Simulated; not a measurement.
## From PdTe to NiTe

System: PdTe (P6₃/mmc, 4 atoms in the cell).
Method of the first run: DFT r2SCAN, scalar-relativistic, plane waves, PAW, no spin polarisation.
System of the second run: NiTe (P6₃/mmc, 4 atoms in the cell).

On the first run: The structure was made by swapping elements on the sites of another compound; it need not be a known phase. On the second run: The structure was made by swapping elements on the sites of another compound; it need not be a known phase. It belongs to a series of runs on one base structure; here: Pt -> Ni on all its sites, cell and atoms relaxed. Text and figures count atoms from 1; the logs count them from 0 in places.

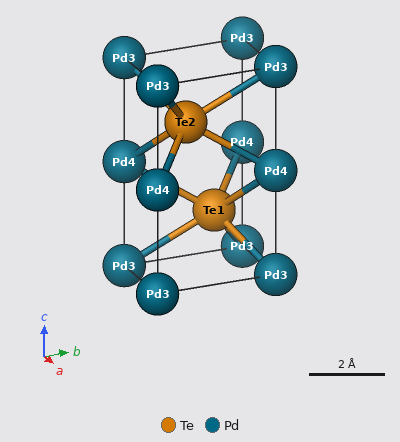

**Figure 1.** The structure as given in the input (ball-and-stick view of the cell of the calculation, seen slightly off an axis; atoms are numbered from 1 in the order of the input). An atom can appear more than once, as a periodic image.

### Input, the first run
```yaml
crystal:
  lattice:
    - [4.2690180256, 0.0, 0.0]
    - [-2.1345090128, 3.6970780594, 0.0]
    - [0.0, 0.0, 5.6709239043]
  atoms:
    - { symbol: Te, position: [0.3333333333, 0.6666666667, 0.25] }
    - { symbol: Te, position: [0.6666666667, 0.3333333333, 0.75] }
    - { symbol: Pd, position: [0.0, 0.0, 0.0] }
    - { symbol: Pd, position: [0.0, 0.0, 0.5] }
basis:
  ecutwfc: 500
kpoints:
  mp_grid: { grid: [12, 12, 8] }
hamiltonian:
  xc: r2scan
scf:
  occupations: { method: gaussian, width: 0.1 }
output:
  forces: true
  stress: true
  eigenvalues: true
relax:
  adjacent_minimum: "off"
  f_tol: 0.01
  max_steps: 60
  cell: { stress_tol: 0.1 }
```

Command:
```bash
dft run input.yaml --threads 1 --pin off --max-ram 2560MiB --backend cpu --events-out ev --progress --plain --runs-dir out
```

Hardware: 1 thread of Arm Neoverse V2, 24 GiB of memory available, shared host.

### Output, shortened to warnings, some set-up lines, iterations and results (the first run)
```
Basis set: ecut = 500 eV, 2235 PW (Γ), exchange–correlation on 128×128×180 points (64 copies of the dense FFT grid, shifted against one another)
Symmetry: 24 space group operations
k-points: 95 of 1152
Initial density: superposition of atomic densities (neutral atoms: chi_scale 0, normalization atom), corrected by the library's trained network
[...]
SCF iter   1: F=—  HF=-27962.489087 eV  |F-HF|=—  |Δ(HF+E_count)|=         —  Δρ=9.53e-3  dr2=5.53e-2  dr2_τ=1.77e-2  ethr=1.77e-3  ⟨swp⟩=6.5  Hψ=15671  notcnv=0  defer=52
SCF iter   2: F=—  HF=-27962.516439 eV  |F-HF|=—  |Δ(HF+E_count)|=   2.74e-2  Δρ=2.10e-3  dr2=2.41e-3  dr2_τ=1.01e-3  ethr=8.13e-5  ⟨swp⟩=2.0  Hψ=6295  notcnv=0  defer=157
SCF iter   3: F=—  HF=-27962.517147 eV  |F-HF|=—  |Δ(HF+E_count)|=   7.08e-4  Δρ=9.30e-4  dr2=7.64e-4  dr2_τ=5.76e-5  ethr=3.54e-6  ⟨swp⟩=2.0  Hψ=6939  notcnv=0  defer=157
SCF iter   4: F=—  HF=-27962.517018 eV  |F-HF|=—  |Δ(HF+E_count)|=   1.29e-4  Δρ=2.05e-4  dr2=5.14e-5  dr2_τ=3.29e-6  ethr=1.12e-6  ⟨swp⟩=2.0  Hψ=4762  notcnv=0  defer=157
SCF iter   5: F=—  HF=-27962.517018 eV  |F-HF|=—  |Δ(HF+E_count)|=   6.60e-8  Δρ=6.36e-5  dr2=3.55e-6  dr2_τ=4.16e-8  ethr=7.56e-8  ⟨swp⟩=2.1  Hψ=5157  notcnv=0  defer=157
[... 33 lines ...]
SCF iter   3: F=—  HF=-27962.556769 eV  |F-HF|=—  |Δ(HF+E_count)|=   9.16e-8  Δρ=7.22e-6  dr2=2.81e-8  dr2_τ=9.70e-9  ethr=5.30e-10  ⟨swp⟩=2.0  Hψ=7123  notcnv=0
SCF iter   4: F=—  HF=-27962.556769 eV  |F-HF|=—  |Δ(HF+E_count)|=   5.94e-9  Δρ=1.17e-6  dr2=9.34e-10  dr2_τ=1.28e-10  ethr=4.14e-11  ⟨swp⟩=2.0  Hψ=7098  notcnv=0
SCF iter   5: F=-27962.556769 eV  HF=-27962.556769 eV  |F-HF|=8.73e-11  |Δ(HF+E_count)|=  8.37e-11  Δρ=3.22e-7  dr2=1.36e-10  dr2_τ=5.29e-12  ethr=1.00e-12  ⟨swp⟩=6.4  …
SCF 5 converged in 5 iterations: F = -27962.556769 eV  dr2 = 1.36e-10
relax step   5: F+E_penalty+E_count = -27962.55676851 eV  Δ(F+E_penalty+E_count) = +1.545e-3 eV  max|allowed force component| = 1.034e-17 eV/Å  Δτ_max = 0.0000 Å  P = +0.066 …
basis re-selected at this cell: Δ(F+E_penalty+E_count) = +1.545e-3 eV, ΔP = -0.012 GPa vs the last step (what re-selecting the basis moved, of the pressure what is left beyond the Pulay correction that the steps carried, after the strain that the cell walked since its last selection, with what the …
SCF converged after 5 iterations
Free energy (F): -27962.556769 eV
Harris-Foulkes:  -27962.556769 eV  (|F-HF|=8.73e-11)
Internal energy: -27962.543783 eV  (E = F + TS)
E sigma→0 (E₀):  -27962.550276 eV
Entropy (-TS):   -0.012985 eV (-3.246 meV/atom)
Fermi energy:    14.320429 eV
--- Per-component energies (eV) ---
  E_band       = -910.592560
  E_kinetic    = 1393.442162
  E_local      = -6644.826717  (includes V_loc(G=0)·N_el)
  E_nonlocal   = -183.576775
  E_hartree    = 3323.382938
  E_xc         = -551.151580
  E_vxc        = -689.228047  (∫ρ·V_xc dr)
  E_paw        = -16919.191383  (= ΣΔE_a)
  E_vpaw       = -1481.269858  (= ΣTr[D̂ρ^β])
  E_aug_tail   = 0.000136  (compensation charges beyond the density's cutoff)
  E_vtau       = 48.100165  (kinetic-family band-sum trace: ∫τ·v_τ [+ j·A + Jᵃ·Aᵃ] dr)
  E_ewald      = -8380.288102
  E_core_change = -0.334462  (= ΣΔE_core)
  E_smearing   = -0.012985  (= −TS)
  E_closure    = -0.000000  (closes the sum)
  Σ components = -27962.556769   (vs F -27962.556769, Δ=0.00e0)
--- Forces (eV/Å), atoms counted from 1 ---
  atom   1  Te    -0.00000000    -0.00000000     0.00000000
  atom   2  Te    -0.00000000     0.00000000     0.00000000
  atom   3  Pd     0.00000000     0.00000000     0.00000000
  atom   4  Pd     0.00000000    -0.00000000     0.00000000
  max |Σ_I F_I| component: 5.78e-18 eV/Å
--- Stress (GPa, compression-positive) ---
        0.049744      -0.000000       0.000000
        0.000000       0.049744       0.000000
        0.000000       0.000000       0.098807
  P = ⅓ Tr σ = 0.0661 GPa (0.661 kbar)
--- Relaxed structure (4 steps of the walk, 3 accepted, 1 SCFs on fresh bases) ---
  F+E_penalty+E_count = -27962.55676851 eV   max|allowed force component| = 1.034e-17 eV/Å   (the final SCF, on the basis selected at the relaxed cell)
  cell:  # Å, volume = 86.8853 Å³
    - [4.182430960106877, 0.0, 0.0]
    - [-2.0912154800534384, 3.6220914610270953, 0.0]
    - [0.0, 0.0, 5.73532409894889]
  atoms:
[...]
```

For the second run the input was changed thus:
```diff
-    - [4.2690180256, 0.0, 0.0]
-    - [-2.1345090128, 3.6970780594, 0.0]
-    - [0.0, 0.0, 5.6709239043]
+    - [4.1116246556, 0.0, 0.0]
+    - [-2.0558123278, 3.5607714026, 0.0]
+    - [0.0, 0.0, 5.4618440131]
-    - { symbol: Pd, position: [0.0, 0.0, 0.0] }
-    - { symbol: Pd, position: [0.0, 0.0, 0.5] }
+    - { symbol: Ni, position: [0.0, 0.0, 0.0], spin: 0.22 }
+    - { symbol: Ni, position: [0.0, 0.0, 0.5], spin: 0.22 }
+  populations: true
+  write_density: true
+  write_potential: true
+  elf: true
+  volumetric_format: npy
+magnetization:
+  spin_polarized: true
```

How does the second run compare with the first run?

The total energies belong to different systems, so their difference says nothing on which is more stable or more accurate. The volume per atom goes from 21.72 to 18.27 Å³. With spin allowed, the absolute moment of the cell comes to 0.00 μB. The SCF takes 74 iterations over all geometry steps against 33. On the same kind of shared host the second run took about 2.9 times as long. The two runs start from different initial densities, which also moves the count.

### Output, shortened to warnings, some set-up lines, iterations and results (the second run)
```
WARN: the starting moments were not kept: the SCF closed with an absolute magnetisation of 8.0e-5 μB, where they sum to 0.44 μB in size (2 sites). That is at most 0.1 of that sum. Measured as dr2_m measures the in/out step, that magnetisation stands 6.8e-9 eV from none, at or under the dr2_threshold of 1.0e-7 eV: it is no larger than a step whose dr2_m would equal this threshold. The system may …
Basis set: ecut = 500 eV, 2041 PW (Γ), exchange–correlation on 120×120×160 points (64 copies of the dense FFT grid, shifted against one another)
Symmetry: 24 space group operations
k-points: 95 of 1152
Initial density: superposition of atomic densities (chi_scale 0.1, normalization cell)
[...]
SCF iter   1: F=—  HF=-25676.191625 eV  |F-HF|=—  |Δ(HF+E_count)|=         —  Δρ=4.50e-2 (↑4.03e-2 ↓4.50e-2)  dr2=5.48e0  dr2_τ=1.74e-2  dr2_m=5.67e-3  M=0.330 μB ∫|m|=0.354 …
SCF iter   2: F=—  HF=-25678.758321 eV  |F-HF|=—  |Δ(HF+E_count)|=    2.57e0  Δρ=2.16e-2 (↑2.06e-2 ↓2.16e-2)  dr2=1.94e0  dr2_τ=5.59e-3  dr2_m=2.45e-4  M=0.322 μB ∫|m|=0.352 …
SCF iter   3: F=—  HF=-25680.463000 eV  |F-HF|=—  |Δ(HF+E_count)|=    1.70e0  Δρ=1.30e-2 (↑1.28e-2 ↓1.30e-2)  dr2=1.00e0  dr2_τ=7.16e-4  dr2_m=7.79e-4  M=0.282 μB ∫|m|=0.320 …
SCF iter   4: F=—  HF=-25679.695916 eV  |F-HF|=—  |Δ(HF+E_count)|=   7.67e-1  Δρ=1.31e-2 (↑1.29e-2 ↓1.31e-2)  dr2=1.90e-1  dr2_τ=1.12e-3  dr2_m=2.80e-3  M=0.216 μB ∫|m|=0.258 …
SCF iter   5: F=—  HF=-25679.972196 eV  |F-HF|=—  |Δ(HF+E_count)|=         —  Δρ=1.15e-2 (↑1.15e-2 ↓9.21e-3)  dr2=2.06e-1  dr2_τ=1.24e-3  dr2_m=1.21e-3  M=0.164 μB ∫|m|=0.179 …
[... 74 lines ...]
SCF iter  10: F=—  HF=-25680.830367 eV  |F-HF|=—  |Δ(HF+E_count)|=   1.33e-8  Δρ=2.93e-7 (↑2.93e-7 ↓2.87e-7)  dr2=9.62e-11  dr2_τ=9.78e-13  dr2_m=1.45e-14  M=0.000 μB …
SCF iter  11: F=—  HF=-25680.830367 eV  |F-HF|=—  |Δ(HF+E_count)|=   4.02e-9  Δρ=9.53e-8 (↑9.53e-8 ↓8.94e-8)  dr2=1.11e-11  dr2_τ=4.16e-14  dr2_m=9.49e-15  M=0.000 μB …
SCF iter  12: F=-25680.830367 eV  HF=-25680.830367 eV  |F-HF|=1.09e-11  |Δ(HF+E_count)|=  9.46e-11  Δρ=6.07e-8 (↑5.70e-8 ↓6.07e-8)  dr2=6.08e-12  dr2_τ=1.03e-14  …
SCF 5 converged in 12 iterations: F = -25680.830367 eV  dr2 = 6.08e-12
relax step   5: F+E_penalty+E_count = -25680.83036651 eV  Δ(F+E_penalty+E_count) = +2.813e-3 eV  max|allowed force component| = 8.674e-18 eV/Å  Δτ_max = 0.0000 Å  P = -0.056 …
basis re-selected at this cell: Δ(F+E_penalty+E_count) = +2.813e-3 eV, ΔP = -0.044 GPa vs the last step (what re-selecting the basis moved, of the pressure what is left beyond the Pulay correction that the steps carried, after the strain that the cell walked since its last selection, with what the …
SCF converged after 12 iterations
Stability not checked: this state was not tested for a lower state beside it, because the mixer in use, unlike msr1, does not test its closes by its own steps (another_mixer; see scf.mixing.algorithm and scf.lower_state_search)
Magnetization: 0.0000 μB (34.0000 up, 34.0000 down)
Absolute magnetization: 0.0000 μB (∫|ρ↑−ρ↓|, with the PAW one-centre terms)
Spin contamination: 0.0000 ħ² per cell (⟨S²⟩ above its minimum at these occupations)
Per-site moments (μB) at R_I (Å): [(2.196257051428623e-8, 1.0963260523904723), (2.196257046908634e-8, 1.096326052390472), (2.594191142048636e-7, 1.092163332084633), (2.5941911420219904e-7, 1.092163332084633)]
Free energy (F): -25680.830367 eV
Harris-Foulkes:  -25680.830367 eV  (|F-HF|=1.09e-11)
Internal energy: -25680.816702 eV  (E = F + TS)
E sigma→0 (E₀):  -25680.823534 eV
Entropy (-TS):   -0.013665 eV (-3.416 meV/atom)
Fermi energy:    14.818782 eV
--- Per-component energies (eV) ---
  E_band       = -1112.822672
  E_kinetic    = 932.741421
  E_local      = -10353.960030  (includes V_loc(G=0)·N_el)
  E_nonlocal   = 677.469672
  E_hartree    = 4995.512797
  E_xc         = -387.556453
  E_vxc        = -456.387304  (∫ρ·V_xc dr)
  E_paw        = -12677.856347  (= ΣΔE_a)
  E_vpaw       = -1934.229256  (= ΣTr[D̂ρ^β])
  E_aug_tail   = 0.000420  (compensation charges beyond the density's cutoff)
  E_vtau       = 30.516530  (kinetic-family band-sum trace: ∫τ·v_τ [+ j·A + Jᵃ·Aᵃ] dr)
  E_ewald      = -8867.137755
  E_core_change = -0.030426  (= ΣΔE_core)
  E_smearing   = -0.013665  (= −TS)
  E_closure    = 0.000000  (closes the sum)
  Σ components = -25680.830367   (vs F -25680.830367, Δ=0.00e0)
--- Forces (eV/Å), atoms counted from 1 ---
  atom   1  Te     0.00000000     0.00000000     0.00000000
  atom   2  Te    -0.00000000    -0.00000000     0.00000000
  atom   3  Ni     0.00000000     0.00000000     0.00000000
  atom   4  Ni     0.00000000     0.00000000     0.00000000
  max |Σ_I F_I| component: 2.31e-18 eV/Å
[...]
```

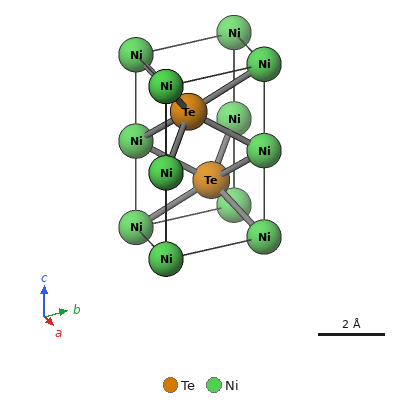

**Figure 2.** The input structure of the second run (ball-and-stick view of the cell of the calculation, seen slightly off an axis). An atom can appear more than once, as a periodic image.

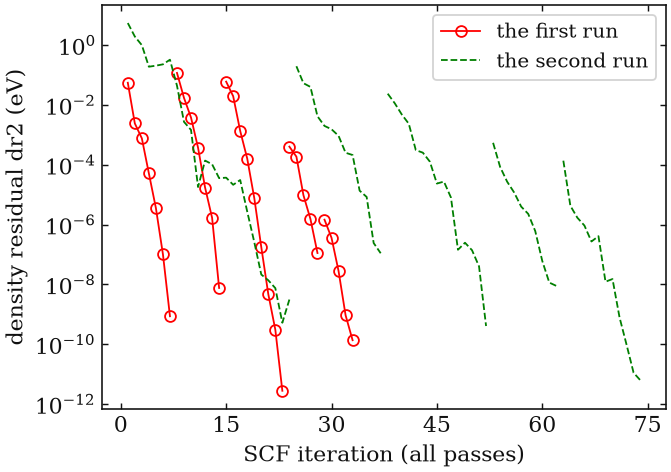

**Figure 3.** Convergence of the two runs: density residual dr2 against the SCF iteration. A break in a curve parts two SCF passes. The first run takes 33 iterations in all, and the second run takes 74.

### The two runs side by side

| quantity | the first run | the second run |
| --- | --- | --- |
| outcome | converged | converged |
| free energy per atom (eV) | −6990.6392 | −6420.2076 |
| energy per atom, smearing taken to zero (eV) | −6990.6376 | −6420.2059 |
| gap on the mesh (eV) | 0.00 | 0.00 |
| pressure (GPa) | 0.07 | −0.06 |
| volume per atom (Å³) | 21.72 | 18.27 |
| largest force (eV/Å) | 0.000 | 0.000 |
| SCF iterations | 33 | 74 |
| irreducible k-points | 95 | 95 |
| net moment of the cell (μB) | – | 0.00 |
| absolute moment of the cell (μB) | – | 0.00 |
| wall time (shared host) | 4.2 min | 12 min |

For the second run: The electronic state found may not be the lowest one. Warnings: starting moments were lost or changed.
